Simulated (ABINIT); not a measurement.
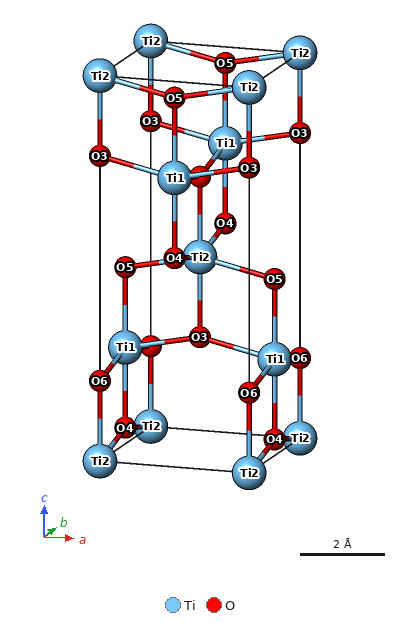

*The input geometry (ball-and-stick view of the cell 2 times as large as that of the calculation, set on its symmetry axes, seen slightly off an axis; atoms are numbered from 1 in the order of the input). An atom can appear more than once, as a periodic image.*

**TiO2: geometry relaxation (part 1 of 4)**

- system: TiO2 (I4₁/amd, 6 atoms in the cell)
- method: Kohn-Sham DFT of a periodic cell, PBEsol, JTH PAW PBE v2.0, no spin polarisation (ABINIT 10.8.3)

The structure derives from an entry of the Crystallography Open Database.

### Log
```
.Version 10.8.3 of ABINIT
 Symmetries : space group I4_1/a m d (#141); Bravais tI (body-center tetrag.)
================================================================================
 Values of the parameters that define the memory need of the present run
     intxc =       0    ionmov =      22      iscf =      17    lmnmax =      18
     lnmax =       6     mgfft =      50  mpssoang =       3    mqgrid =    3001
     natom =       6  nloc_mem =       2    nspden =       1   nspinor =       1
    nsppol =       1      nsym =      16    n1xccc =       1    ntypat =       2
    occopt =       3   xclevel =       2
       mpw =        3076          nfft =      125000          nkpt =          18
 PAW method is used; the additional fine FFT grid is defined by:
   mgfftf=        72    nfftf =    373248
================================================================================
================================================================================

--------------------------------------------------------------------------------
------------- Echo of variables that govern the present computation ------------
--------------------------------------------------------------------------------
 -outvars: echo values of preprocessed input variables --------
            acell      1.0000000000E+00  1.0000000000E+00  1.0000000000E+00 Bohr
              amu      4.78800000E+01  1.59994000E+01
          chkprim           0
      chksymtnons           0
          dilatmx      1.08000000E+00
             ecut      2.30000000E+01 Hartree
           ecutsm      5.00000000E-01 Hartree
           ionmov          22
              ixc     -116133
         kptrlatt        5    0    0      0    5    0      0    0    5
          kptrlen      3.57555080E+01
            natom           6
            nband          29
            ngfft          50      50      50
          ngfftdg          72      72      72
             nkpt          18
            nstep         100
             nsym          16
            ntime          60
           ntypat           2
           occopt           3
          optcell           2
        pawecutdg      4.50000000E+01 Hartree
          pawovlp     -1.0000000000E+00
         pawxcdev           0
           prtden           0
        prtebands           0
           prteig           0
            prtwf           0
            rprim     -3.5755508004E+00  3.5755508004E+00  8.9899940927E+00
                       3.5755508004E+00 -3.5755508004E+00  8.9899940927E+00
                       3.5755508004E+00  3.5755508004E+00 -8.9899940927E+00
          spgroup         141
           tolmxf      1.00000000E-04
           tolsym      1.00000000E-06
           tolvrs      1.00000000E-09
           tsmear      1.83746611E-03 Hartree
            typat      1  1  2  2  2  2
           useylm           1
           xangst      0.0000000000E+00  1.8920999987E+00  2.3786499984E+00
                       1.3129081147E-17 -1.3129081147E-17 -1.3229478955E-11
                      -5.9350129509E-17  5.9350129509E-17  7.5346117349E+00
                      -1.1750094465E-16  1.8920999987E+00  3.9866173972E-01
                       0.0000000000E+00  1.8920999987E+00  4.3586382570E+00
                       5.5191386833E-18  7.6099424634E-18  1.9799882586E+00
            xcart      0.0000000000E+00  3.5755508004E+00  4.4949970463E+00
                       2.4810367652E-17 -2.4810367652E-17 -2.5000092014E-11
                      -1.1215549031E-16  1.1215549031E-16  1.4238352644E+01
                      -2.2204460493E-16  3.5755508004E+00  7.5336150495E-01
                       0.0000000000E+00  3.5755508004E+00  8.2366325877E+00
                       1.0429660562E-17  1.4380707090E-17  3.7416355413E+00
             xred      7.5000000000E-01  2.5000000000E-01  5.0000000000E-01
                      -1.3904433160E-12 -1.3904363771E-12  0.0000000000E+00
                       7.9190000000E-01  7.9190000000E-01  0.0000000000E+00
                       5.4190000000E-01  4.1899999999E-02  5.0000000000E-01
                       9.5810000000E-01  4.5810000000E-01  5.0000000000E-01
                       2.0810000000E-01  2.0810000000E-01  3.4694469520E-18
            znucl       22.00000    8.00000

================================================================================

 chkinp: Checking input parameters for consistency.

================================================================================
== DATASET  1 ==================================================================

--- !DatasetInfo
iteration_state: {dtset: 1, }
dimensions: {natom: 6, nkpt: 18, mband: 29, nsppol: 1, nspinor: 1, nspden: 1, mpw: 3076, }
cutoff_energies: {ecut:  23.0, pawecutdg:  45.0, }
electrons: {nelect:   4.80000000E+01, charge:   0.00000000E+00, occopt:   3.00000000E+00, tsmear:   1.83746611E-03, }
meta: {optdriver: 0, ionmov: 22, optcell: 2, iscf: 17, paral_kgb: 0, }
...

 Real(R)+Recip(G) space primitive vectors, cartesian coordinates (Bohr,Bohr^-1):
 R(1)= -3.5755508  3.5755508  8.9899941  G(1)=  0.0000000  0.1398386  0.0556174
 R(2)=  3.5755508 -3.5755508  8.9899941  G(2)=  0.1398386  0.0000000  0.0556174
 R(3)=  3.5755508  3.5755508 -8.9899941  G(3)=  0.1398386  0.1398386  0.0000000
 Unit cell volume ucvol=  4.5973260E+02 bohr^3
 Angles (23,13,12)=  1.39434593E+02  1.39434593E+02  5.87128032E+01 degrees

 Coarse grid specifications (used for wave-functions):

 getcut: wavevector=  0.0000  0.0000  0.0000  ngfft=  50  50  50
         ecut(hartree)=     26.827   => boxcut(ratio)=   2.07907

 Fine grid specifications (used for densities):

 getcut: wavevector=  0.0000  0.0000  0.0000  ngfft=  72  72  72
         ecut(hartree)=     52.488   => boxcut(ratio)=   2.14092

--- Pseudopotential description ------------------------------------------------
- pspini: atom type   1  psp file is ./Ti.GGA_PBE-JTH.xml
 Pseudopotential format is: paw10
 basis_size (lnmax)=  6 (lmn_size= 18), orbitals=   0   0   1   1   2   2
 Spheres core radius: rc_sph= 2.30802695
 Shapefunction is BESSEL type: shapef(r,l)=aa(1,l)*jl(q(1,l)*r)+aa(2,l)*jl(q(2,l)*r)
 Radius for shape functions =  2.01037111
 Compensation charge density is not taken into account in XC energy/potential

- pspini: atom type   2  psp file is ./O.GGA_PBE-JTH.xml
 Pseudopotential format is: paw10
 basis_size (lnmax)=  4 (lmn_size=  8), orbitals=   0   0   1   1
 Spheres core radius: rc_sph= 1.41465230
 Shapefunction is SIN type: shapef(r)=[sin(pi*r/rshp)/(pi*r/rshp)]**2
 Radius for shape functions =  1.20231231
 Compensation charge density is not taken into account in XC energy/potential

   3.32921600E+03                                ecore*ucvol(ha*bohr**3)
--------------------------------------------------------------------------------

================================================================================

=== [ionmov=22] Limited-memory Broyden-Fletcher-Goldfarb-Shanno method
================================================================================

--- Iteration: ( 1/60) Internal Cycle: (1/1)
--------------------------------------------------------------------------------

---SELF-CONSISTENT-FIELD CONVERGENCE--------------------------------------------

--- !BeginCycle
iteration_state: {dtset: 1, itime: 1, icycle: 1, }
solver: {iscf: 17, nstep: 100, nline: 4, wfoptalg: 10, }
tolerances: {tolvrs: 1.00E-09, }
...

     iter   Etot(hartree)      deltaE(h)  residm     nres2
 ETOT  1  -175.91539200663    -1.759E+02 9.587E+00 2.585E+01
 ETOT  2  -182.35825954089    -6.443E+00 1.281E-01 4.846E+02
 ETOT  3  -182.32873218805     2.953E-02 8.087E-02 4.529E+02
 ETOT  4  -182.11127567994     2.175E-01 2.161E-02 2.073E+02
 ETOT  5  -181.94854411914     1.627E-01 4.575E-02 3.917E+01
 ETOT  6  -181.94515524454     3.389E-03 7.565E-03 1.005E+01
 ETOT  7  -181.94322066739     1.935E-03 4.100E-03 5.052E-01
 ETOT  8  -181.94334600454    -1.253E-04 3.022E-03 2.959E-01
 ETOT  9  -181.94362305629    -2.771E-04 5.814E-03 9.914E-01
 ETOT 10  -181.94310658860     5.165E-04 5.132E-03 1.620E-02
 ETOT 11  -181.94313154986    -2.496E-05 6.180E-04 5.369E-03
 ETOT 12  -181.94312749863     4.051E-06 1.957E-03 1.895E-03
 ETOT 13  -181.94312686905     6.296E-07 3.870E-04 2.677E-05
 ETOT 14  -181.94312696140    -9.235E-08 5.767E-04 4.154E-06
 ETOT 15  -181.94312696087     5.332E-10 3.828E-04 1.350E-07
 ETOT 16  -181.94312696129    -4.274E-10 3.380E-04 2.117E-08
 ETOT 17  -181.94312696130    -1.086E-11 3.791E-04 4.001E-09
 ETOT 18  -181.94312696130     1.990E-13 1.941E-04 6.221E-10

 At SCF step   18       nres2   =  6.22E-10 < tolvrs=  1.00E-09 =>converged.

 Cartesian components of stress tensor (hartree/bohr^3)
  sigma(1 1)=  1.96479505E-05  sigma(3 2)=  0.00000000E+00
  sigma(2 2)=  1.96479505E-05  sigma(3 1)=  0.00000000E+00
  sigma(3 3)= -1.38382396E-05  sigma(2 1)=  0.00000000E+00

--- !ResultsGS
iteration_state: {dtset: 1, itime: 1, icycle: 1, }
comment   : Summary of ground state results
lattice_vectors:
- [ -3.5755508,   3.5755508,   8.9899941, ]
- [  3.5755508,  -3.5755508,   8.9899941, ]
- [  3.5755508,   3.5755508,  -8.9899941, ]
lattice_lengths: [  10.31451,   10.31451,   10.31451, ]
lattice_angles: [139.435, 139.435,  58.713, ] # degrees, (23, 13, 12)
lattice_volume:   4.5973260E+02
convergence: {deltae:  1.990E-13, res2:  6.221E-10, residm:  1.941E-04, diffor: null, }
etotal    :  -1.81943127E+02
entropy   :   0.00000000E+00
fermie    :   1.57650490E-01
cartesian_stress_tensor: # hartree/bohr^3
- [  1.96479505E-05,   0.00000000E+00,   0.00000000E+00, ]
- [  0.00000000E+00,   1.96479505E-05,   0.00000000E+00, ]
- [  0.00000000E+00,   0.00000000E+00,  -1.38382396E-05, ]
pressure_GPa:  -2.4966E-01
xred      :
- [  7.5000E-01,   2.5000E-01,   5.0000E-01, Ti]
- [ -1.3904E-12,  -1.3904E-12,   0.0000E+00, Ti]
- [  7.9190E-01,   7.9190E-01,   0.0000E+00,  O]
- [  5.4190E-01,   4.1900E-02,   5.0000E-01,  O]
- [  9.5810E-01,   4.5810E-01,   5.0000E-01,  O]
- [  2.0810E-01,   2.0810E-01,   3.4694E-18,  O]
cartesian_forces: # hartree/bohr
- [  2.68134003E-22,   2.68133962E-22,  -4.51750905E-21, ]
- [  2.68133950E-22,   2.68133976E-22,  -4.51750904E-21, ]
- [ -1.06607479E-21,  -1.06607478E-21,  -6.16335696E-05, ]
- [ -1.46186019E-20,  -1.06607478E-21,  -6.16335696E-05, ]
- [ -6.46103041E-24,  -1.35589882E-20,   6.16335696E-05, ]
- [  1.51548698E-20,   1.51548698E-20,   6.16335696E-05, ]
force_length_stats: {min:   4.53339603E-21, max:   6.16335696E-05, mean:   4.10890464E-05, }
...

 Integrated electronic density in atomic spheres:
 ------------------------------------------------
 Atom  Sphere_radius  Integrated_density
    1        2.30803         10.40796204
    2        2.30803         10.40796204
    3        1.41465          4.58800560
    4        1.41465          4.58800560
    5        1.41465          4.58800560
    6        1.41465          4.58800560

---OUTPUT-----------------------------------------------------------------------

 Cartesian coordinates (xcart) [bohr]
  0.00000000000000E+00  3.57555080040000E+00  4.49499704632500E+00
  2.48103676521305E-17 -2.48103676521305E-17 -2.50000920142622E-11
 -1.12155490310022E-16  1.12155490310022E-16  1.42383526440000E+01
 -2.22044604925031E-16  3.57555080040000E+00  7.53361504950001E-01
  0.00000000000000E+00  3.57555080040000E+00  8.23663258770000E+00
  1.04296605623097E-17  1.43807070896965E-17  3.74163554135000E+00
 Reduced coordinates (xred)
  7.49999999998610E-01  2.49999999998610E-01  5.00000000000000E-01
 -1.39044331604055E-12 -1.39043637714664E-12  0.00000000000000E+00
  7.91899999998984E-01  7.91899999998984E-01  0.00000000000000E+00
  5.41899999998985E-01  4.18999999989844E-02  5.00000000000000E-01
  9.58099999998234E-01  4.58099999998234E-01  5.00000000000000E-01
  2.08099999998235E-01  2.08099999998235E-01  3.46944695195361E-18
 Cartesian forces (fcart) [Ha/bohr]; max,rms= 6.16336E-05 2.90543E-05 (free atoms)
  2.68134003408916E-22  2.68133961636984E-22 -4.51750905342692E-21
  2.68133950458580E-22  2.68133975757074E-22 -4.51750903517517E-21
 -1.06607478907770E-21 -1.06607478495934E-21 -6.16335696140692E-05
 -1.46186019451465E-20 -1.06607478495934E-21 -6.16335696140693E-05
 -6.46103040673419E-24 -1.35589881823572E-20  6.16335696140693E-05
  1.51548698107634E-20  1.51548698148818E-20  6.16335696140693E-05
 Gradient of E wrt nuclear positions in reduced coordinates (gred)
  4.06123798533844E-20  4.06123795546691E-20 -4.25298330556755E-20
  4.06123794494876E-20  4.06123796303997E-20 -4.25298327527529E-20
  5.54085426742497E-04  5.54085426742497E-04 -5.54085426742497E-04
  5.54085426742497E-04  5.54085426742497E-04 -5.54085426742497E-04
 -5.54085426742497E-04 -5.54085426742497E-04  5.54085426742497E-04
 -5.54085426742497E-04 -5.54085426742497E-04  5.54085426742497E-04
 Scale of Primitive Cell (acell) [bohr]
  1.00000000000000E+00  1.00000000000000E+00  1.00000000000000E+00
 Real space primitive translations (rprimd) [bohr]
 -3.57555080040000E+00  3.57555080040000E+00  8.98999409270000E+00
  3.57555080040000E+00 -3.57555080040000E+00  8.98999409270000E+00
  3.57555080040000E+00  3.57555080040000E+00 -8.98999409270000E+00
 Unitary Cell Volume (ucvol) [Bohr^3]=  4.59732602314621E+02
 Angles (23,13,12)= [degrees]
  1.39434593018716E+02  1.39434593018716E+02  5.87128031882278E+01
 Lengths [Bohr]
  1.03145102084036E+01  1.03145102084036E+01  1.03145102084036E+01
 Stress tensor in cartesian coordinates (strten) [Ha/bohr^3]
  1.96479505163195E-05  0.00000000000000E+00  0.00000000000000E+00
  0.00000000000000E+00  1.96479505163265E-05  0.00000000000000E+00
  0.00000000000000E+00  0.00000000000000E+00 -1.38382395923065E-05
 Total energy (etotal) [Ha]= -1.81943126961305E+02

--- Iteration: ( 2/60) Internal Cycle: (1/1)
--------------------------------------------------------------------------------

---SELF-CONSISTENT-FIELD CONVERGENCE--------------------------------------------

--- !BeginCycle
iteration_state: {dtset: 1, itime: 2, icycle: 1, }
solver: {iscf: 17, nstep: 100, nline: 4, wfoptalg: 10, }
tolerances: {tolvrs: 1.00E-09, }
...

     iter   Etot(hartree)      deltaE(h)  residm     nres2
 ETOT  1  -181.94316992065    -1.819E+02 6.622E-05 2.738E-02
 ETOT  2  -181.94313846688     3.145E-05 2.233E-05 2.479E-03
 ETOT  3  -181.94313797323     4.937E-07 6.977E-05 1.007E-03
 ETOT  4  -181.94313799170    -1.848E-08 2.180E-05 8.233E-04
 ETOT  5  -181.94313772404     2.677E-07 2.083E-05 1.459E-05
 ETOT  6  -181.94313779268    -6.864E-08 2.586E-05 2.469E-06
 ETOT  7  -181.94313780148    -8.798E-09 1.610E-05 2.990E-07
 ETOT  8  -181.94313780259    -1.115E-09 2.573E-05 3.453E-08
 ETOT  9  -181.94313780280    -2.094E-10 1.628E-05 1.223E-09
 ETOT 10  -181.94313780281    -9.067E-12 3.623E-05 2.187E-10

 At SCF step   10       nres2   =  2.19E-10 < tolvrs=  1.00E-09 =>converged.

 Cartesian components of stress tensor (hartree/bohr^3)
  sigma(1 1)=  1.13986672E-05  sigma(3 2)=  0.00000000E+00
  sigma(2 2)=  1.13986672E-05  sigma(3 1)=  0.00000000E+00
  sigma(3 3)= -1.23923125E-05  sigma(2 1)=  0.00000000E+00

--- !ResultsGS
iteration_state: {dtset: 1, itime: 2, icycle: 1, }
comment   : Summary of ground state results
lattice_vectors:
- [ -3.5734432,   3.5734432,   8.9937263, ]
- [  3.5734432,  -3.5734432,   8.9937263, ]
- [  3.5734432,   3.5734432,  -8.9937263, ]
lattice_lengths: [  10.31630,   10.31630,   10.31630, ]
lattice_angles: [139.467, 139.467,  58.664, ] # degrees, (23, 13, 12)
lattice_volume:   4.5938143E+02
convergence: {deltae: -9.067E-12, res2:  2.187E-10, residm:  3.623E-05, diffor: null, }
etotal    :  -1.81943138E+02
entropy   :   0.00000000E+00
fermie    :   1.58015919E-01
cartesian_stress_tensor: # hartree/bohr^3
- [  1.13986672E-05,   0.00000000E+00,   0.00000000E+00, ]
- [  0.00000000E+00,   1.13986672E-05,   0.00000000E+00, ]
- [  0.00000000E+00,   0.00000000E+00,  -1.23923125E-05, ]
pressure_GPa:  -1.0204E-01
xred      :
- [  7.5000E-01,   2.5000E-01,   5.0000E-01, Ti]
- [ -1.3904E-12,  -1.3904E-12,   0.0000E+00, Ti]
- [  7.9188E-01,   7.9188E-01,   6.9391E-18,  O]
- [  5.4188E-01,   4.1877E-02,   5.0000E-01,  O]
- [  9.5812E-01,   4.5812E-01,   5.0000E-01,  O]
- [  2.0812E-01,   2.0812E-01,   6.9387E-18,  O]
cartesian_forces: # hartree/bohr
- [ -9.57426664E-21,  -5.05675759E-21,  -9.03501810E-21, ]
- [ -9.57426666E-21,  -5.05675759E-21,  -9.03501810E-21, ]
- [ -6.07774157E-20,  -2.91548524E-20,   1.67018024E-04, ]
- [ -3.04368702E-20,  -5.30244154E-20,   1.67018024E-04, ]
- [  3.83933912E-20,  -1.12992084E-20,  -1.67018024E-04, ]
- [  7.19694280E-20,   1.03591991E-19,  -1.67018024E-04, ]
force_length_stats: {min:   1.41020896E-20, max:   1.67018024E-04, mean:   1.11345349E-04, }
...

 Integrated electronic density in atomic spheres:
 ------------------------------------------------
 Atom  Sphere_radius  Integrated_density
    1        2.30803         10.40775561
    2        2.30803         10.40775561
    3        1.41465          4.58999345
    4        1.41465          4.58999345
    5        1.41465          4.58999345
    6        1.41465          4.58999345

---OUTPUT-----------------------------------------------------------------------
```

The PBEsol cell relaxation behind this (6 atoms in its input) took 11 min (wall time) on one thread of Arm Neoverse V2. Command: `abinit run.abi > log 2>&1`. The host was shared with other jobs.
